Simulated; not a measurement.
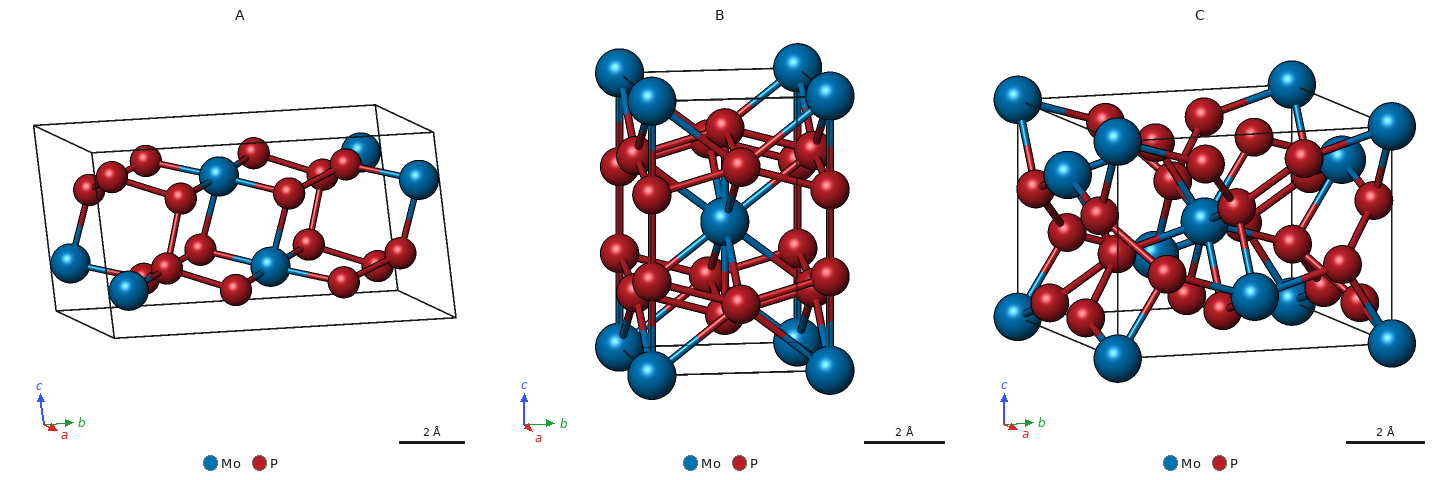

Three structures of MoP₄, each relaxed to rest (conventional cells in solid outline, small ones repeated, each panel with its own scale). Method: DFT PBE, scalar-relativistic, plane waves, PAW, without spin polarisation.

> Give the type and space group of each panel.

A: 20 atoms a cell on a base-centred monoclinic lattice, C2/c; B: 10 atoms a cell on a body-centred tetragonal lattice, I4/mmm; C: 20 atoms a cell on a body-centred tetragonal lattice, I4_1/amd.

> Which of these is lowest in energy, and how far above it do the others lie?

A, then C (+385 meV/atom) and B (+880 meV/atom), energies at zero smearing.

> Collect the results in a table.

| panel | structure | E − E(lowest) (meV/atom) | volume (Å³/atom) | gap (eV) |
| --- | --- | --- | --- | --- |
| A | C2/c | 0 | 16.4 | metal |
| C | I4_1/amd | 385 | 15.8 | metal |
| B | I4/mmm | 880 | 14.7 | metal |

Some of these may be structure types tried for this composition rather than known phases, and the most stable form need not be among them. Gaps are taken on the k-mesh, the band path or extra points of each run.

Time and hardware: 3 timed runs behind this (PBE cell relaxation; inputs of 5 to 10 atoms) took 98 s to 2.2 min of wall time each, on 1 to 2 threads of Arm Neoverse V2 (where recorded). Some hosts were shared with other jobs. The program was a development build.
